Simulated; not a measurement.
Geometry relaxation of Ti3O4 (part 1 of 2)

System: Ti3O4 (7 atoms in the cell).
Method: DFT PBEsol, scalar-relativistic, plane waves, PAW, no spin polarisation.

The structure derives from a Materials Project entry. It belongs to a series of runs on one base structure; here: volume × 1.03, shape and atoms relaxed.

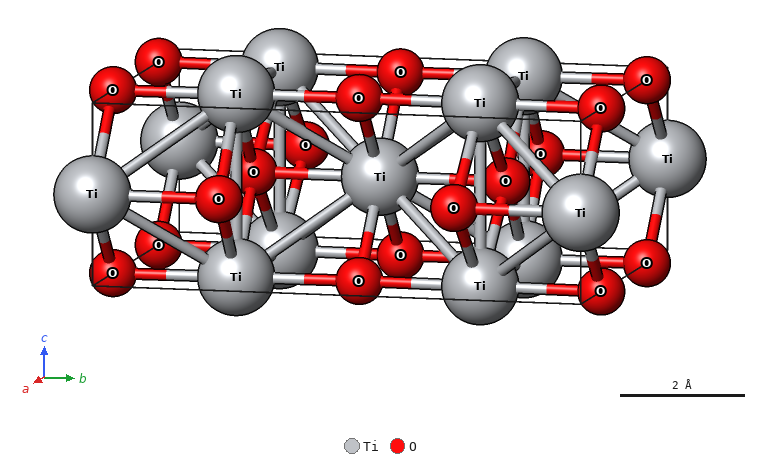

**Figure 1.** The starting structure (ball-and-stick view of the cell 2 times as large as that of the calculation, set on its symmetry axes, seen slightly off an axis). An atom can appear more than once, as a periodic image. Near neighbours in the periodic cell (some may lie outside the picture): Ti has 6 O at 2.05 to 2.11 Å and 10 Ti at 2.92 to 3.00 Å; Ti has 6 O at 2.04 to 2.10 Å and 8 Ti at 2.92 to 3.00 Å; O has 4 Ti at 2.04 to 2.05 Å; O has 5 Ti at 2.10 to 2.11 Å.

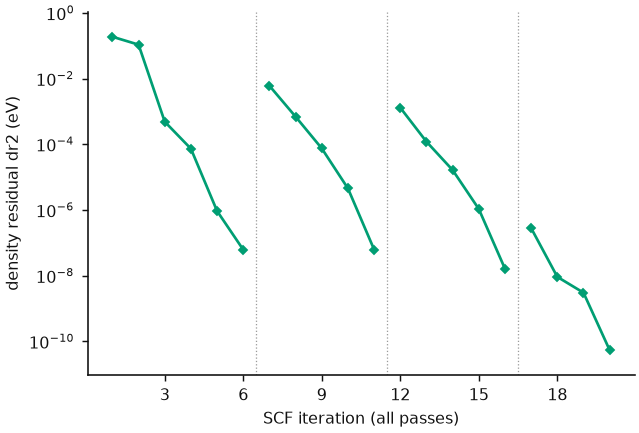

**Figure 2.** Convergence of the self-consistent field: density residual dr2 against the SCF iteration. The dotted lines part the SCF passes of the relaxation: geometry steps, rejected trials and re-solves on a re-selected basis. The passes take 6, 5, 5 and 4 iterations.

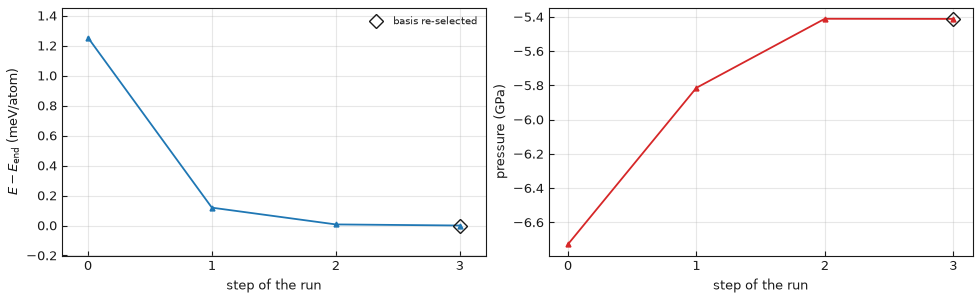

**Figure 3.** Progress of the relaxation, step by step (the first geometry is step 0 here and step 1 in the log).

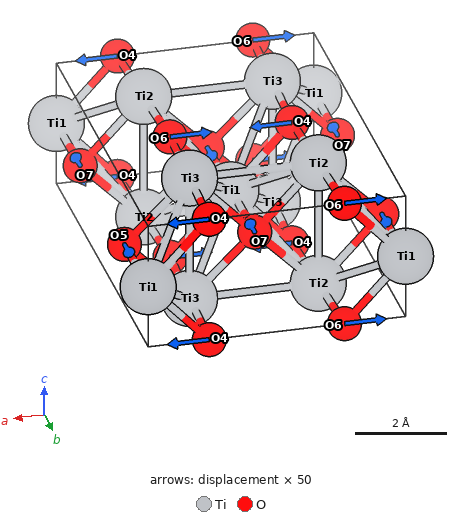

**Figure 4.** The starting structure with the displacements (without the part carried along by the change of the cell) as blue arrows, magnified 50 times (ball-and-stick view of the cell 2 times as large as that of the calculation, set on its symmetry axes, seen at an oblique angle). The largest moves relative to the cell, 0.020 Å, are those of O4 and O6. Ti stays in place. The drawn cell changes at constant volume: a 5.883 → 5.903 Å (+0.3 %), b 8.141 → 8.133 Å (−0.1 %), c 2.998 → 2.991 Å (−0.2 %). Distances before and after: Ti1–O5 2.107 → 2.093 Å, Ti1–O4 2.048 → 2.035 Å, Ti2–Ti3 2.942 → 2.951 Å, Ti1–Ti1 2.998 → 2.991 Å. The space group stays Cmmm (No. 65). After 2 geometry steps the energy has fallen by 1.2 meV per atom. Largest force component: 0.29 eV/Å at the start, 0.001 eV/Å at the end. Pressure: −6.73 GPa at the start and −5.41 GPa at the end. A last SCF at the same geometry on a re-selected plane-wave basis shifts the energy by next to nothing (0.0 meV per atom). (Atoms are counted from 1 in the order of the input.)

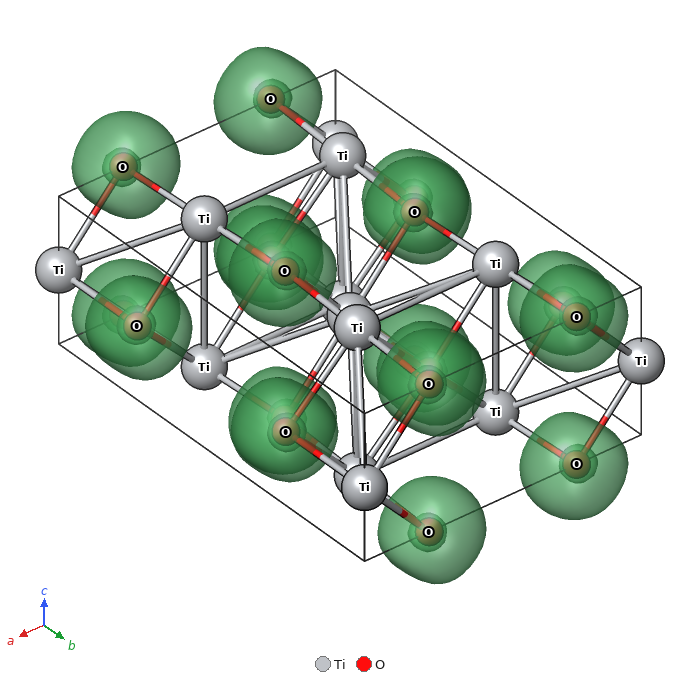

**Figure 5.** Isosurface of the electron localisation function at 0.65 (green), seen at an oblique angle. Only the valence region is drawn (cores and ρ < 0.01 e/Å³ removed). Sticks mark near contacts. The outline is the cell set on symmetry axes. Along the contacts the grid gives the following. Ti–O (2.04 Å): the ELF is about 0.15 at the midpoint; a polar contact without a shared pair, in a metal. Ti–Ti (2.92 Å): the ELF is about 0.15 at the midpoint (no localised pair between them). The plotted fields are those of the smooth pseudo-waves, so they aren't physical inside the PAW spheres.

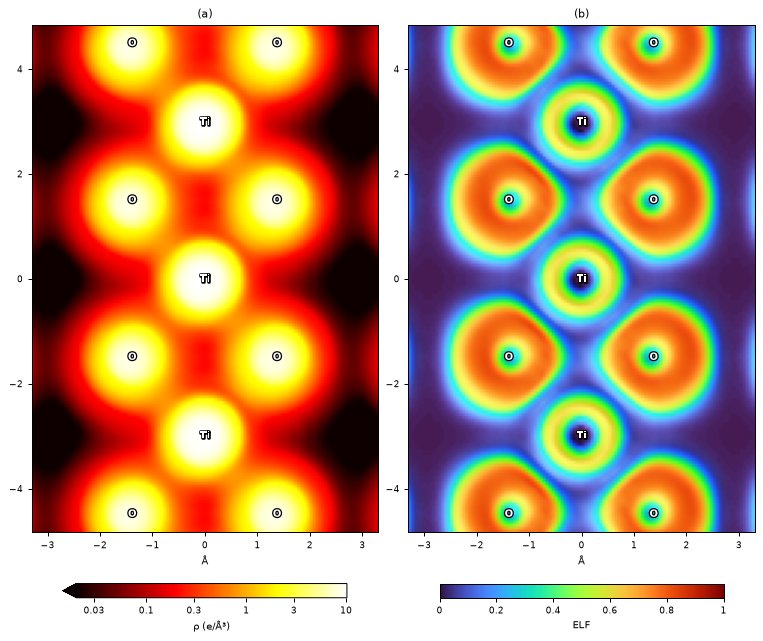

**Figure 6.** (a) valence charge density (pseudo); (b) ELF on the (010) plane of the conventional cell. Atoms in the plane: Ti and O. Ti–O (2.04 Å): ρ is about 0.57 e/Å³ halfway; the ELF is about 0.15 at the midpoint; a polar contact without a shared pair, in a metal. Ti–Ti (2.99 Å): ρ at the midpoint is about 0.2 e/Å³; the ELF is about 0.10 at the midpoint; no shared electron pair. Away from the nuclei the density in this plane falls to 0.01 e/Å³ at its lowest. The strong features right at Ti lie inside the PAW spheres (semicore, d or f shells) and say nothing about bonding.

These pictures come from the run below.

Input:
```yaml
crystal:
  lattice:
    - [2.9416578693, -4.0702611119, 0.0]
    - [2.9416578693, 4.0702611119, 0.0]
    - [0.0, 0.0, 2.9984256002]
  atoms:
    - { symbol: Ti, position: [0.0, 0.0, 0.5] }
    - { symbol: Ti, position: [0.5, 0.0, 0.0] }
    - { symbol: Ti, position: [0.0, 0.5, 0.0] }
    - { symbol: O, position: [0.7627833111, 0.7627833111, 0.0] }
    - { symbol: O, position: [0.2588765549, 0.7411234451, 0.5] }
    - { symbol: O, position: [0.2372166889, 0.2372166889, 0.0] }
    - { symbol: O, position: [0.7411234451, 0.2588765549, 0.5] }
basis:
  ecutwfc: 420
kpoints:
  mp_grid: { grid: [8, 8, 12] }
hamiltonian:
  xc: pbesol
scf:
  occupations: { method: gaussian, width: 0.1 }
output:
  forces: true
  stress: true
  eigenvalues: true
  write_density: true
  write_potential: true
  elf: true
  volumetric_format: npy
relax:
  adjacent_minimum: "off"
  f_tol: 0.01
  max_steps: 30
  cell: { stress_tol: 0.1, fix: [volume] }
```

Command:
```bash
dft run input.yaml --threads 2 --pin off --max-ram 5120MiB --backend cpu --events-out ev --progress --plain --runs-dir out
```

Log:
```
Engine: dft, x86_64-unknown-linux-gnu
Pseudopotentials: kind: paw
Pseudopotential: Ti, paw, valence charge 12, recommended cutoff 420 eV (normal), Ti.paw
Pseudopotential: O, paw, valence charge 6, recommended cutoff 420 eV (normal), O.paw
Functional definition: PBEsol
  exchange = pbesol_x
  correlation = pbesol_c
Crystal: 7 atoms, lattice volume = 71.802 Å³
Basis set: ecut = 420 eV, 1379 PW (Γ), exchange–correlation on 72×72×48 points (8 copies of the dense FFT grid, shifted against one another)
Bands: 37, of which v1, the nominal top of the filled ones, is band 30 counted from 1 (29 counted from 0)
Symmetry: 8 space group operations
Space group: Cmmm (ITA 65), of the structure as read, at distance tolerance 4.2e-5 Å
k-points: 147 of 768
Non-local potential: Ti, projectors of the file, l = 0: 3, l = 1: 2, l = 2: 3, l = 3: 1
Non-local potential: O, projectors of the file, l = 0: 2, l = 1: 2, l = 2: 1
PAW form: soft (Blöchl's): semilocal exchange-correlation on the pseudo side does not see the compensation charge
PAW frozen core: Ti, regenerated for the run's functional, and the local potential with it (the file was generated under x = pbe(κ = 0.804, μ = 0.2195149727645171), c = pbe(β = 0.06672455060314922))
PAW frozen core: O, regenerated for the run's functional, and the local potential with it (the file was generated under x = pbe(κ = 0.804, μ = 0.2195149727645171), c = pbe(β = 0.06672455060314922))
PAW one-centre angular grid: Ti, 590 points (default); XC on 64 Gauss nodes
PAW one-centre angular grid: O, 110 points (default); XC on 64 Gauss nodes
Initial density: superposition of atomic densities (neutral atoms: chi_scale 0, normalization atom), corrected by the library's trained network
Initial wavefunctions: pseudopotential atomic-orbital guess
Functional: x = pbesol(κ = 0.804, μ = 0.12345679012345678), c = pbesol(β = 0.046)
SCF iter   1: F=—  HF=-9674.985657 eV  |F-HF|=—  |Δ(HF+E_count)|=         —  Δρ=1.83e-2  dr2=1.88e-1  ethr=1.77e-3  ⟨swp⟩=5.1  Hψ=21135  notcnv=0
preconditioner: auto → LDOS  [metal: Δε(μ)=0.002 eV  Ē_g=9.883 eV  σ=0.100 eV  W_gap=0.01  n_scr=30 (ndim 8)  ℏωp=26.3 eV  f_vac=0.042  D(μ)=3.26/eV (n_scr^D=30)  β→1.0]
SCF iter   2: F=—  HF=-9674.966571 eV  |F-HF|=—  |Δ(HF+E_count)|=   1.91e-2  Δρ=1.54e-2  dr2=1.08e-1  ethr=3.13e-4  ⟨swp⟩=3.0  Hψ=13962  notcnv=0  defer=241
SCF iter   3: F=—  HF=-9674.934886 eV  |F-HF|=—  |Δ(HF+E_count)|=   3.17e-2  Δρ=1.00e-3  dr2=4.87e-4  ethr=1.80e-4  ⟨swp⟩=2.0  Hψ=8634  notcnv=0  defer=241
SCF iter   4: F=—  HF=-9674.934919 eV  |F-HF|=—  |Δ(HF+E_count)|=   3.34e-5  Δρ=3.78e-4  dr2=7.33e-5  ethr=8.11e-7  ⟨swp⟩=2.4  Hψ=10092  notcnv=0  defer=241
SCF iter   5: F=—  HF=-9674.934901 eV  |F-HF|=—  |Δ(HF+E_count)|=   1.77e-5  Δρ=4.65e-5  dr2=9.28e-7  ethr=1.22e-7  ⟨swp⟩=2.1  Hψ=7995  notcnv=0  defer=241
SCF iter   6: F=-9674.934902 eV  HF=-9674.934902 eV  |F-HF|=1.16e-8  |Δ(HF+E_count)|=   7.29e-7  Δρ=1.29e-5  dr2=6.16e-8  ethr=1.67e-10  ⟨swp⟩=15.1  Hψ=42006  notcnv=0
SCF 1 converged in 6 iterations: F = -9674.934902 eV  dr2 = 6.16e-8
  greatest PAW one-centre occupation: 0.999 electrons in one spin orbital (limit 2), on the Ti atom at site 0 (counted from 0), in its partial waves of l = 0
relax step   1: F+E_penalty+E_count = -9674.93490219 eV  Δ(F+E_penalty+E_count) = +0.000e0 eV  max|allowed force component| = 2.872e-1 eV/Å  Δτ_max = 0.0000 Å  P = -6.728 GPa  Ω = 71.802 Å³  fix = [volume]  reactions: volume -6.728 GPa  (6 SCF iters, dr2 threshold 1.00e-7 eV, accepted)
Basis set: ecut = 420 eV, 1395 PW (Γ), exchange–correlation on 72×72×48 points (8 copies of the dense FFT grid, shifted against one another)
Initial density: handed on by an earlier stage of this run
Initial wavefunctions: those handed on with the density
iter 1 solved again at ethr=9.81e-6 eV; its pass at ethr=3.10e-3 eV (dr2=5.88e-3 eV) is discarded
SCF iter   1: F=—  HF=-9674.943473 eV  |F-HF|=—  |Δ(HF+E_count)|=         —  Δρ=2.47e-3  dr2=6.04e-3  ethr=9.81e-6  ⟨swp⟩=2.2  Hψ=24652  notcnv=0
preconditioner: auto → LDOS  [metal: Δε(μ)=0.008 eV  Ē_g=9.972 eV  σ=0.100 eV  W_gap=0.05  n_scr=30 (ndim 8)  ℏωp=26.3 eV  f_vac=0.041  D(μ)=3.24/eV (n_scr^D=30)  β→1.0]
SCF iter   2: F=—  HF=-9674.943020 eV  |F-HF|=—  |Δ(HF+E_count)|=   4.53e-4  Δρ=1.18e-3  dr2=6.92e-4  ethr=9.81e-6  ⟨swp⟩=2.0  Hψ=7610  notcnv=0
SCF iter   3: F=—  HF=-9674.942861 eV  |F-HF|=—  |Δ(HF+E_count)|=   1.59e-4  Δρ=3.55e-4  dr2=7.49e-5  ethr=1.15e-6  ⟨swp⟩=2.0  Hψ=7933  notcnv=0
SCF iter   4: F=—  HF=-9674.942847 eV  |F-HF|=—  |Δ(HF+E_count)|=   1.41e-5  Δρ=6.59e-5  dr2=4.53e-6  ethr=1.25e-7  ⟨swp⟩=2.0  Hψ=7597  notcnv=0
SCF iter   5: F=-9674.942846 eV  HF=-9674.942846 eV  |F-HF|=3.81e-8  |Δ(HF+E_count)|=   5.23e-7  Δρ=9.65e-6  dr2=6.23e-8  ethr=1.17e-9  ⟨swp⟩=12.9  Hψ=42476  notcnv=0
SCF 2 converged in 5 iterations: F = -9674.942846 eV  dr2 = 6.23e-8
  Residual-converged pass: ⟨swp⟩=1.0  Hψ=6027  notcnv=0  max |occ|·‖R‖ = 7.1e-9 eV (tolerance 1.0e-8 eV)  dr2=6.23e-8  dr2_onsite=5.33e-9  max |Δocc| = 1.5e-9
relax step   2: F+E_penalty+E_count = -9674.94284631 eV  Δ(F+E_penalty+E_count) = -7.944e-3 eV  max|allowed force component| = 8.647e-2 eV/Å  Δτ_max = 0.0140 Å  P = -5.814 GPa  Ω = 71.802 Å³  energy of the carried Pulay correction = +1.041e-16 eV  fix = [volume]  reactions: volume -5.814 GPa  (5 SCF iters, dr2 threshold 7.00e-7 eV, accepted)
Basis set: ecut = 420 eV, 1393 PW (Γ), exchange–correlation on 72×72×48 points (8 copies of the dense FFT grid, shifted against one another)
iter 1 solved again at ethr=2.11e-6 eV; its pass at ethr=3.10e-3 eV (dr2=1.26e-3 eV) is discarded
```

The PBEsol fixed-volume relaxation behind this (7 atoms in its input) took 24 s on 2 threads of Intel Xeon 6975P-C (Granite Rapids), with a peak memory of 0.63 GiB. The host was shared, and the program was a development build.
